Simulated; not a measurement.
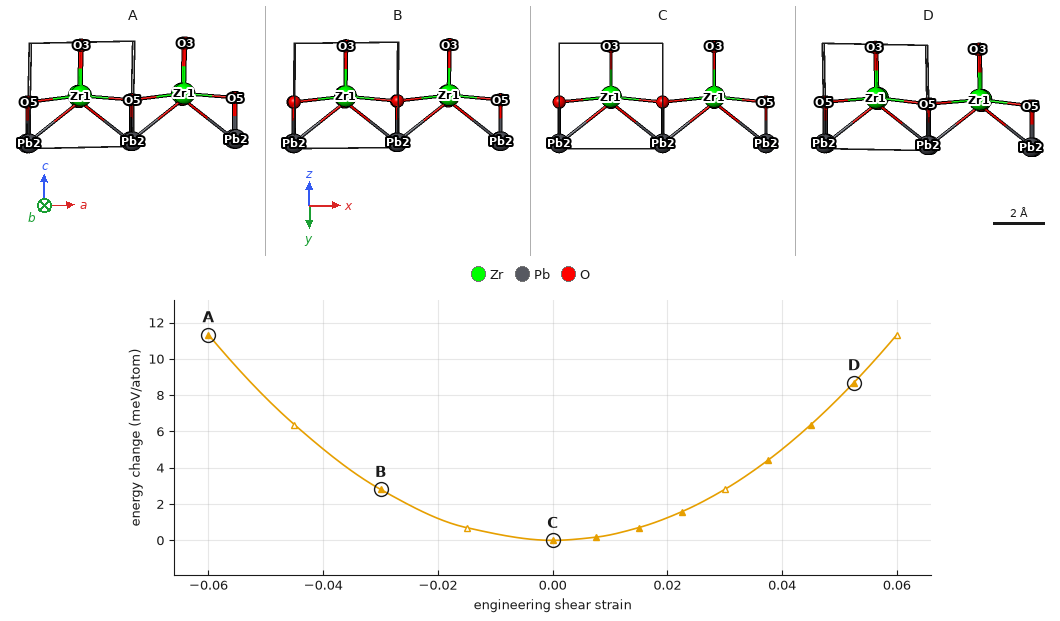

A crystal of ZrPbO₃ (Amm2): the cell is strained in shear in the xy plane, with the atoms kept at their fractional coordinates. x, y and z are the Cartesian axes of the input. The lettered frames are marked on the plot. Hollow markers are points alike by symmetry, not computed again. A ball-and-stick model of the cell of the calculation, repeated 2 × 2 × 1 with one cell outlined, seen along the b axis.

Computed with an electronic-structure code, DFT PBEsol, scalar-relativistic, plane waves, PAW. Settings: plane-wave cutoff 420 eV; k-point mesh 6 × 6 × 6; occupations gaussian; smearing width 0.05 eV; no spin polarisation. Energies (free energies at the smearing named) are counted from the relaxed crystal.

Q: Describe the profile.

A: The lowest computed point lies at the strain 0.00 (0.0 meV/atom). The curvature at zero strain, (1/V) d²E/dε², is about 69 GPa; it is C₆₆ with clamped ions. The distortion takes the space group from Amm2 to C2. At the strain −0.06 the cell of the drawing goes a 4.116 → 4.118 Å, b 4.192 → 4.193 Å, c 4.192 → 4.193 Å, β 90.0° → 87.6°, γ 90.0° → 92.4°.

Timing: 8 of the runs behind this (PBEsol single point; inputs of 5 atoms) needed 9.9 to 12 s of wall time each (median 10 s), on one thread of Arm Neoverse V2. Launch command: `dft run input.yaml --threads 1 --pin off --max-ram 2560MiB --backend cpu --events-out ev --progress --plain --runs-dir out`. The hosts were shared, and the program was a development build.
